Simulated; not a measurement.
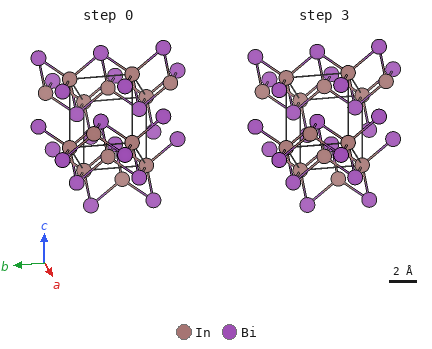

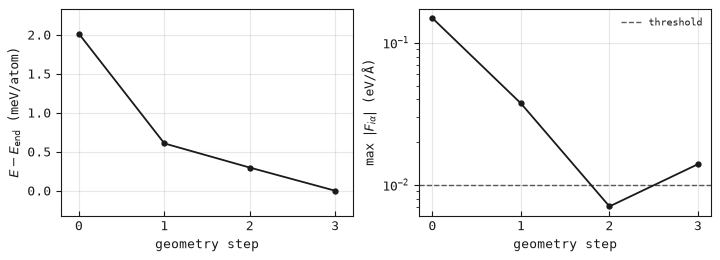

First and last geometry of a relaxation of solid InBi (set up in P4/nmm), with the history of the run. Style: ball-and-stick. Shown: the cell of the calculation, from a free direction.

Case: volume × 1.06, shape and atoms relaxed.

These are results of an electronic-structure code, DFT r2SCAN, scalar-relativistic, plane waves, PAW, not measurements. (plane-wave cutoff 500 eV; k-point mesh 8 × 8 × 10; occupations gaussian; smearing width 0.1 eV; no spin polarisation; cell relaxed at fixed volume; force threshold 0.01 eV/Å; at most 30 steps)

### Read the history and describe the run.

The run was cut off at its time limit before it had confirmed the relaxation, so the last structure need not be the relaxed one. Over 3 geometry steps the energy falls by 2.0 meV per atom. The largest force component goes from 0.15 to 0.014 eV/Å. Pressure: −1.77 GPa at the start and −1.16 GPa at the end. The largest moves relative to the cell, 0.050 Å, are those of Bi atoms. In stays in place. The drawn cell changes at constant volume: a = b 4.886 → 4.839 Å (−1.0 %), c 5.616 → 5.725 Å (+1.9 %). Among the contacts that change: Bi–In 3.118 → 3.092 Å. The space group stays P4/nmm (No. 129).

Timing: a run of the r2SCAN fixed-volume relaxation behind this (4 atoms in its input) was stopped at its time limit after 6.8 min of wall time on one thread of Arm Neoverse N1, with a peak memory of 0.87 GiB. Launch command: `dft run input.yaml --threads 1 --pin off --max-ram 2560MiB --backend cpu --events-out ev --progress --plain --runs-dir out`. The host was shared with other jobs. The program was a development build.
